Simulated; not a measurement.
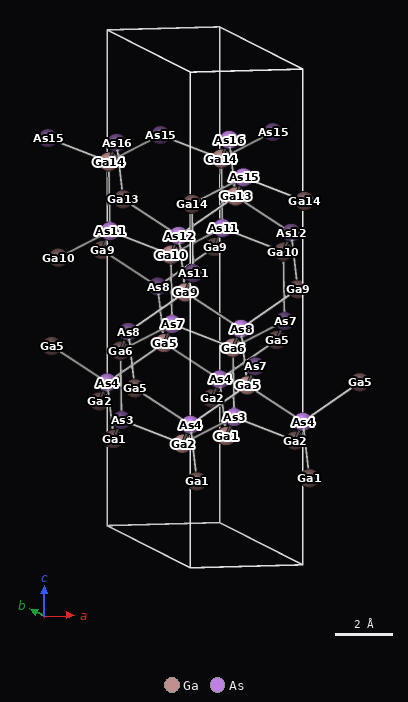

**Figure 1.** The input geometry (ball-and-stick view of the cell of the calculation, with the vacuum cut short, seen slightly off an axis; neighbours outside the cell are drawn fainter; atoms are numbered from 1 in the order of the input).

## Single-point calculation, with input and output: GaAs (part 1 of 2)

- system: GaAs (slab, 16 atoms in the cell)
- method: DFT PBEsol, scalar-relativistic, plane waves, PAW, no spin polarisation

The structure derives from a Materials Project entry. It belongs to a series of runs on one base structure; here: (1 0 1) slab cut from the bulk. Figures and captions count atoms from 1; the log counts them from 0 in places.

## Output
```
Warning: crystal.symmetry: narrowed to the stabiliser of the k-point mesh — unitary ops 2 → 1; excluded 1 operation that carries a point of the 9×5×1 mesh (shift [0, 0, 0]) off the mesh (the run samples exactly the mesh kpoints.mp_grid names, as under crystal.symmetry.detect: false, and its converged state has the mesh's symmetry, not the crystal's; ε∞, the Born charges and the force constants of a linear response (`dielectric:` by the response, `phonons.method: dfpt`) are averaged over those of the crystal's operations that the state keeps within a tolerance, where `mesh_tensors`, `unaveraged_element` or `gamma_mean_max_change_ev_ang2` stands beside them; a row that `dielectric.field_direction` solves alone is averaged likewise, with nothing beside; a Γ-centred mesh of equal divisions is mapped onto itself by every operation and keeps the whole group, as does a half-shifted one under kpoints.further_shifts: images)
Engine: dft, x86_64-unknown-linux-gnu
Pseudopotentials: kind: paw
Pseudopotential: Ga, paw, valence charge 13, recommended cutoff 420 eV (normal), Ga.paw
Pseudopotential: As, paw, valence charge 15, recommended cutoff 420 eV (normal), As.paw
Functional definition: PBEsol
  exchange = pbesol_x
  correlation = pbesol_c
Crystal: 16 atoms, lattice volume = 765.376 Å³
Basis set: ecut = 420 eV, 14965 PW (Γ), exchange–correlation on 54×108×360 points (8 copies of the dense FFT grid, shifted against one another)
Bands: 135, of which v1, the nominal top of the filled ones, is band 112 counted from 1 (111 counted from 0)
Symmetry: 1 space group operations
k-points: 23 of 45 (time reversal used)
Non-local potential: Ga, projectors of the file, l = 0: 2, l = 1: 2, l = 2: 3, l = 3: 1
Non-local potential: As, projectors of the file, l = 0: 2, l = 1: 2, l = 2: 3, l = 3: 1
PAW form: soft (Blöchl's): semilocal exchange-correlation on the pseudo side does not see the compensation charge
PAW frozen core: Ga, regenerated for the run's functional, and the local potential with it (the file was generated under x = pbe(κ = 0.804, μ = 0.2195149727645171), c = pbe(β = 0.06672455060314922))
PAW frozen core: As, regenerated for the run's functional, and the local potential with it (the file was generated under x = pbe(κ = 0.804, μ = 0.2195149727645171), c = pbe(β = 0.06672455060314922))
PAW one-centre angular grid: Ga, 590 points (default); XC on 64 Gauss nodes
PAW one-centre angular grid: As, 590 points (default); XC on 64 Gauss nodes
Initial density: superposition of atomic densities (neutral atoms: chi_scale 0, normalization atom), corrected by the library's trained network
Initial wavefunctions: pseudopotential atomic-orbital guess
Functional: x = pbesol(κ = 0.804, μ = 0.12345679012345678), c = pbesol(β = 0.046)
SCF iter   1: F=—  HF=-68449.251905 eV  |F-HF|=—  |Δ(HF+E_count)|=         —  Δρ=3.40e-3  dr2=1.53e0  ethr=1.77e-3  p=-0.209 e·Å  D=-4.93e-2 V/Å  ΔV_dip=1.27 eV  dr2_dipole=7.57e-1  V_vac-E_F(+/−)=5.68/4.41 eV  ⟨swp⟩=5.9  Hψ=10925  notcnv=0  defer=249
efield: sawtooth ramp at fractional position 0.9800 (placed from the atoms, in the widest stretch of the axis that holds none; the zero of the levels goes with the place), width 0.0400; the density the first Hamiltonian is built on has a dipole p = -0.209 e·Å; the dipole correction subtracts the counter field D = -4.93e-2 V/Å, which shifts the + side's vacuum level by +1.27 eV against the − side's; the planar-averaged density in the ramp window peaks in size at 1.0e-5 e/Å³
preconditioner: auto → LDOS  [metal: Δε(μ)=0.004 eV  Ē_g=13.944 eV  σ=0.050 eV  W_gap=0.04  n_scr=154 (ndim 8)  ℏωp=16.1 eV  f_vac=0.493  D(μ)=11.77/eV (n_scr^D=46)  β→1.0]
SCF iter   2: F=—  HF=-68449.158263 eV  |F-HF|=—  |Δ(HF+E_count)|=   9.36e-2  Δρ=1.82e-3  dr2=7.28e-2  ethr=6.82e-4  p=-0.225 e·Å  D=-5.32e-2 V/Å  ΔV_dip=1.37 eV  dr2_dipole=1.58e-2  V_vac-E_F(+/−)=5.73/4.35 eV  ⟨swp⟩=2.0  Hψ=3748  notcnv=0  defer=358
SCF iter   3: F=—  HF=-68449.151754 eV  |F-HF|=—  |Δ(HF+E_count)|=   6.51e-3  Δρ=9.26e-4  dr2=2.49e-2  ethr=3.25e-5  p=-0.223 e·Å  D=-5.28e-2 V/Å  ΔV_dip=1.36 eV  dr2_dipole=6.07e-5  V_vac-E_F(+/−)=5.74/4.38 eV  ⟨swp⟩=2.0  Hψ=5494  notcnv=0  defer=358
SCF iter   4: F=—  HF=-68449.148207 eV  |F-HF|=—  |Δ(HF+E_count)|=   3.55e-3  Δρ=5.34e-4  dr2=6.87e-3  ethr=1.11e-5  p=-0.223 e·Å  D=-5.28e-2 V/Å  ΔV_dip=1.36 eV  dr2_dipole=1.21e-3  V_vac-E_F(+/−)=5.75/4.39 eV  ⟨swp⟩=2.0  Hψ=5325  notcnv=0  defer=358
SCF iter   5: F=—  HF=-68449.147049 eV  |F-HF|=—  |Δ(HF+E_count)|=   1.16e-3  Δρ=3.05e-4  dr2=2.59e-3  ethr=3.07e-6  p=-0.223 e·Å  D=-5.28e-2 V/Å  ΔV_dip=1.36 eV  dr2_dipole=9.05e-4  V_vac-E_F(+/−)=5.75/4.39 eV  ⟨swp⟩=2.0  Hψ=4288  notcnv=0  defer=358
SCF iter   6: F=—  HF=-68449.146659 eV  |F-HF|=—  |Δ(HF+E_count)|=   3.90e-4  Δρ=9.99e-5  dr2=4.76e-4  ethr=1.16e-6  p=-0.223 e·Å  D=-5.27e-2 V/Å  ΔV_dip=1.36 eV  dr2_dipole=1.78e-4  V_vac-E_F(+/−)=5.76/4.40 eV  ⟨swp⟩=2.0  Hψ=4060  notcnv=0  defer=358
SCF iter   7: F=—  HF=-68449.146624 eV  |F-HF|=—  |Δ(HF+E_count)|=   3.58e-5  Δρ=4.22e-5  dr2=4.94e-5  ethr=2.13e-7  p=-0.223 e·Å  D=-5.27e-2 V/Å  ΔV_dip=1.36 eV  dr2_dipole=9.40e-7  V_vac-E_F(+/−)=5.76/4.40 eV  ⟨swp⟩=2.0  Hψ=3110  notcnv=0  defer=358
SCF iter   8: F=—  HF=-68449.146599 eV  |F-HF|=—  |Δ(HF+E_count)|=   2.47e-5  Δρ=1.82e-5  dr2=8.44e-6  ethr=2.21e-8  p=-0.223 e·Å  D=-5.27e-2 V/Å  ΔV_dip=1.36 eV  dr2_dipole=1.10e-6  V_vac-E_F(+/−)=5.76/4.40 eV  ⟨swp⟩=2.0  Hψ=4644  notcnv=0  defer=358
SCF iter   9: F=—  HF=-68449.146600 eV  |F-HF|=—  |Δ(HF+E_count)|=   8.50e-7  Δρ=9.15e-6  dr2=1.30e-6  ethr=3.77e-9  p=-0.223 e·Å  D=-5.27e-2 V/Å  ΔV_dip=1.36 eV  dr2_dipole=1.69e-8  V_vac-E_F(+/−)=5.76/4.40 eV  ⟨swp⟩=2.0  Hψ=4402  notcnv=0  defer=358
SCF iter  10: F=—  HF=-68449.146600 eV  |F-HF|=—  |Δ(HF+E_count)|=   1.23e-7  Δρ=3.71e-6  dr2=3.05e-7  ethr=5.79e-10  p=-0.223 e·Å  D=-5.27e-2 V/Å  ΔV_dip=1.36 eV  dr2_dipole=3.23e-8  V_vac-E_F(+/−)=5.76/4.40 eV  ⟨swp⟩=2.0  Hψ=4406  notcnv=0  defer=358
SCF iter  11: F=-68449.146600 eV  HF=-68449.146600 eV  |F-HF|=3.02e-8  |Δ(HF+E_count)|=   7.18e-8  Δρ=1.80e-6  dr2=8.96e-8  ethr=4.46e-11  p=-0.223 e·Å  D=-5.26e-2 V/Å  ΔV_dip=1.36 eV  dr2_dipole=6.72e-9  V_vac-E_F(+/−)=5.76/4.40 eV  ⟨swp⟩=14.1  Hψ=15184  notcnv=0
SCF 1 converged in 11 iterations: F = -68449.146600 eV  dr2 = 8.96e-8
  greatest PAW one-centre occupation: 0.999 electrons in one spin orbital (limit 2), on the As atom at site 15 (counted from 0), in its partial waves of l = 2
```

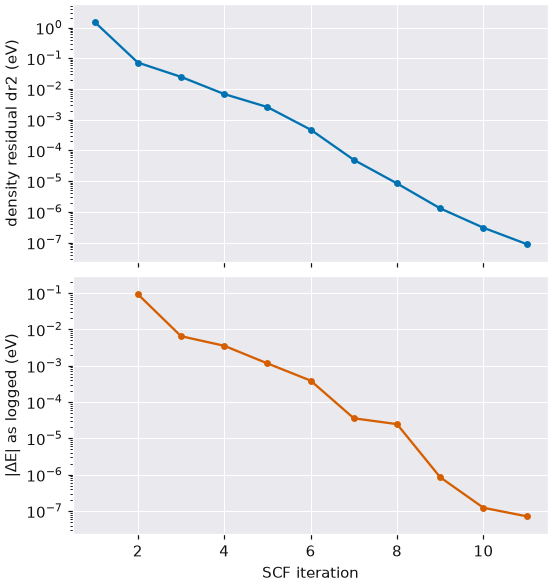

**Figure 2.** Convergence of the self-consistent field: density residual dr2 and size of the energy change against the SCF iteration. The residual falls at every step.

```
SCF converged after 11 iterations
Free energy (F): -68449.146600 eV
Harris-Foulkes:  -68449.146600 eV  (|F-HF|=3.02e-8)
Internal energy: -68449.131910 eV  (E = F + TS)
E sigma→0 (E₀):  -68449.139255 eV
Entropy (-TS):   -0.014690 eV (-0.918 meV/atom)
Fermi energy:    1.099265 eV
Dipole field:    D = -0.052593 V/Å  (p = -0.222457 e·Å, saw-weighted, corrected)
Work function:   Φ+ = 5.7603 eV   Φ− = 4.4019 eV
Levels:          The Fermi level and band energies are counted from a zero that moves with the ramp; work functions are not
--- Per-component energies (eV) ---
  E_band       = -4056.869198
  E_kinetic    = 1746.617120
  E_local      = -217972.937715  (includes V_loc(G=0)·N_el)
  E_nonlocal   = -1945.605070
  E_hartree    = 108316.784120
  E_xc         = -1173.361773
  E_vxc        = -1092.449497  (∫ρ·V_xc dr)
  E_paw        = -29931.171067  (= ΣΔE_a)
  E_vpaw       = -1426.526172  (= ΣTr[D̂ρ^β])
  E_aug_tail   = -0.000924  (compensation charges beyond the density's cutoff)
  E_efield     = 0.005850  (sawtooth field / dipole correction)
  E_vefield    = 0.492976  (∫n·V_field dr)
  E_ewald      = 72495.902297
  E_core_change = 14.635252  (= ΣΔE_core)
  E_smearing   = -0.014690  (= −TS)
  E_closure    = 0.000000  (closes the sum)
  Σ components = -68449.146600   (vs F -68449.146600, Δ=0.00e0)
--- Forces (eV/Å), atoms counted from 1 ---
  atom   1  Ga     0.00060999     0.03990662    -0.92342573
  atom   2  Ga    -0.00047170    -0.11843903     0.78916332
  atom   3  As     0.00056714    -0.19782873    -0.33300538
  atom   4  As    -0.00045035     0.29906700     0.10024245
  atom   5  Ga     0.00022253     0.15914722     0.14312827
  atom   6  Ga     0.00288092    -0.27781916     0.37270633
  atom   7  As    -0.00158546     0.05999664    -0.28308726
  atom   8  As    -0.00150708     0.08139526    -0.09597900
  atom   9  Ga     0.00260352    -0.06745188     0.15846064
  atom  10  Ga     0.00686582    -0.02147738     0.33778699
  atom  11  As    -0.00756126     0.15273118    -0.41119812
  atom  12  As    -0.00265268    -0.00561385    -0.29483956
  atom  13  Ga     0.00500729     0.03384806     0.27402994
  atom  14  Ga     0.00885032    -0.19802840     0.37658363
  atom  15  As    -0.01160637    -0.02347098    -0.20431095
  atom  16  As    -0.00177093     0.08403117    -0.00625689
  max |Σ_I F_I| component: 6.26e-6 eV/Å
--- Stress (GPa, compression-positive) ---
       -0.539851       0.003409      -0.005132
        0.003409      -0.321686      -0.018852
       -0.005132      -0.018852       0.466778
  P = ⅓ Tr σ = -0.1316 GPa (-1.316 kbar)
--- Band table (eV; the first three rows and the last of 23) ---
  k-point 0: bands = ["-34.4719", "-34.4636", "-34.4295", "-34.4154", "-34.4126", "-34.3518", "-34.3508", "-34.3507", "-34.3500", "-34.3477", "-34.3395", "-34.3390", "-34.3337", "-34.3036", "-34.2943", "-34.1386", "-34.1328", "-34.1262", "-34.1182", "-34.1152", "-34.0127", "-34.0082", "-34.0024", "-33.9989", "-33.9911", "-33.9151", "-33.9091", "-33.9002", "-33.8886", "-33.8833", "-33.6909", "-33.6652", "-33.6276", "-33.5420", "-33.5315", "-33.4361", "-33.4355", "-33.4323", "-33.4227", "-33.4154", "-14.1259", "-14.1022", "-14.0776", "-14.0226", "-13.9981", "-13.9947", "-13.9652", "-13.9340", "-13.9109", "-13.8951", "-13.8899", "-13.8635", "-13.8535", "-13.8377", "-13.8262", "-13.6493", "-13.6219", "-13.5763", "-13.5704", "-13.5372", "-13.5330", "-13.5267", "-13.5248", "-13.5123", "-13.4770", "-13.4746", "-13.4667", "-13.4560", "-13.4440", "-13.3937", "-13.1497", "-13.1102", "-13.1085", "-13.0530", "-13.0279", "-13.0176", "-12.9882", "-12.9666", "-12.9192", "-12.9056", "-11.5632", "-10.9296", "-10.2590", "-10.0656", "-9.8369", "-9.5508", "-9.2431", "-8.2893", "-5.6272", "-5.4699", "-5.1817", "-5.0395", "-4.5281", "-3.6387", "-2.0124", "-1.8636", "-1.7901", "-1.0453", "-0.9849", "-0.9733", "-0.8007", "-0.5234", "-0.3709", "-0.1896", "0.0062", "0.0148", "0.2438", "0.4286", "0.6128", "0.9084", "1.0469", "1.2598", "1.7158", "2.2141", "2.4602", "2.5404", "2.6583", "3.0655", "3.1406", "3.2115", "3.5436", "4.0546", "4.4151", "4.5876", "4.6362", "4.9579", "5.1117", "5.3389", "5.4046", "5.4447", "5.6049", "6.2810", "6.3485", "6.3820", "6.5953"]
```

The PBEsol single point behind this (16 atoms in its input) needed 3.9 min of wall time on 2 threads of Intel Xeon at 2.5 GHz (Skylake/Cascade Lake), with a peak memory of 2.4 GiB. Launch command: `dft run input.yaml --threads 2 --pin off --max-ram 5120MiB --backend cpu --events-out ev --progress --plain --runs-dir out`. The host was shared, so the time is rough. The program was a development build.
